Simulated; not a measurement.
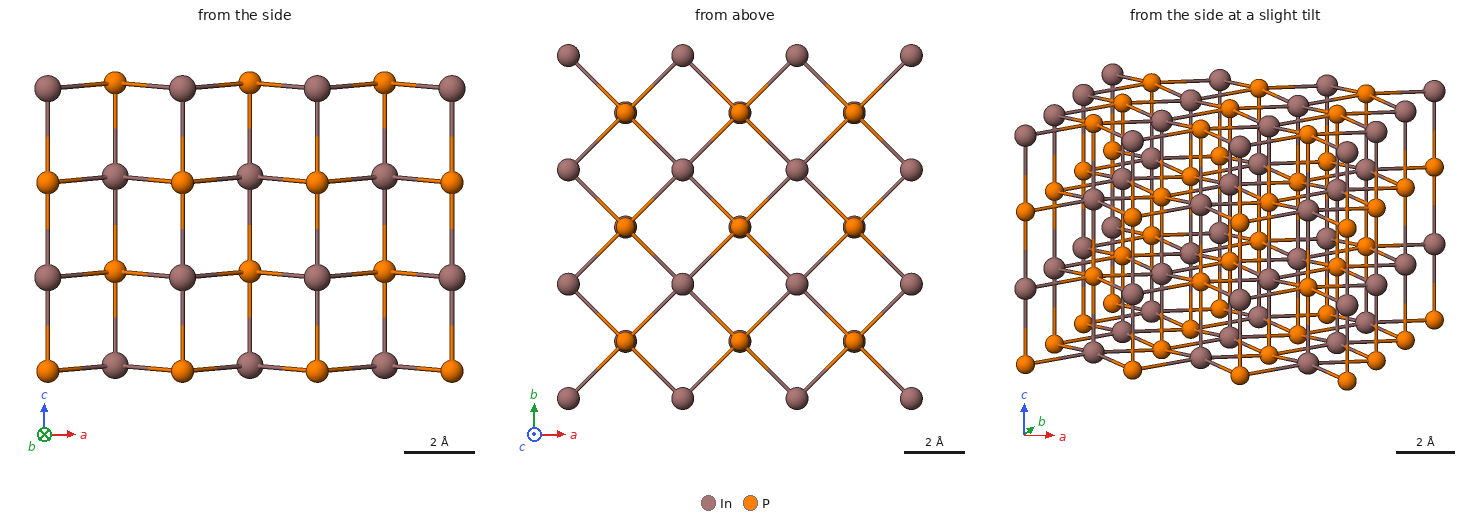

A ball-and-stick picture of a periodic slab, seen from the side, from above and from the side at a slight tilt. The surface normal points up in side views; the vacuum is left out. 3×3 cells are drawn in the plane, with atoms at the edges repeated.

The cell holds 4 In, 4 P. The slab was cut from bulk InP (Fm-3m).

> What is exposed at the top and at the bottom?

The top face ends in In and P, the bottom face in In and P. The two faces are alike.

> Read the thickness off the scale bar.

About 8 Å from the lowest to the highest atom.

> What is the stacking of atomic planes, top to bottom?

Four planes: InP / InP / InP / InP.

> Which crystal face is exposed?

(1 0 0).

Theory: DFT PBEsol, scalar-relativistic, plane waves, PAW. Numerical settings: a kinetic-energy cutoff of 420 eV, a 9×9×1 grid in reciprocal space, Gaussian smearing of 0.1 eV, no spin polarisation.

> What is the work function on either side?

4.66 eV on both faces.

The model was built from a structure based on an entry of the Crystallography Open Database, from which, or from its relaxed cell, a slab was cut. The atoms were relaxed in a fixed cell with DFT PBEsol, scalar-relativistic, plane waves, PAW.

The PBEsol relaxation behind this (8 atoms in its input) took 2 min of wall time on one thread of Arm Neoverse V1, with a peak memory of 0.53 GiB. Launch command: `dft run input.yaml --threads 1 --pin off --max-ram 2560MiB --backend cpu --events-out ev --progress --plain --runs-dir out`. The host was shared, so the time is rough. The program was a development build.
